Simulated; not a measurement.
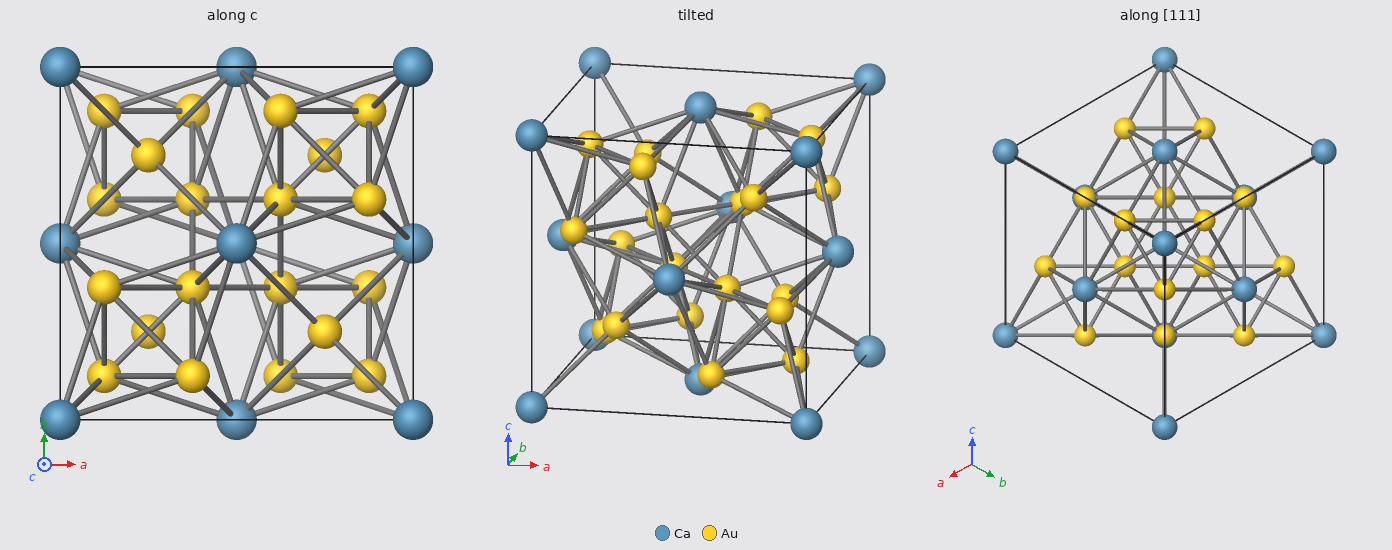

Structure drawing (ball-and-stick), viewed along the c axis, slightly off an axis and along [111]. The frame is the conventional unit cell; atoms at its boundary are shown with their periodic copies.

Describe the crystal.

- The material is CaAu5.
- It belongs to space group F-43m (No. 216) and has a face-centred cubic lattice.
- Content of the cell: 4 Ca, 20 Au (Z = 4).
- Ca is coordinated by 16 Au.
- The bonds build a three-dimensional framework.

Origin of the cell: a structure as deposited in the Crystallography Open Database. Earlier steps of the study may have refined or changed the cell and positions. It was run through an electronic-structure code as a DFT input.

Run time: the PBEsol single point behind this (6 atoms in its input) took 2.8 min (wall time) on one thread of Arm Neoverse V1, with a peak memory of 0.62 GiB. The host was shared, and the program was a development build.
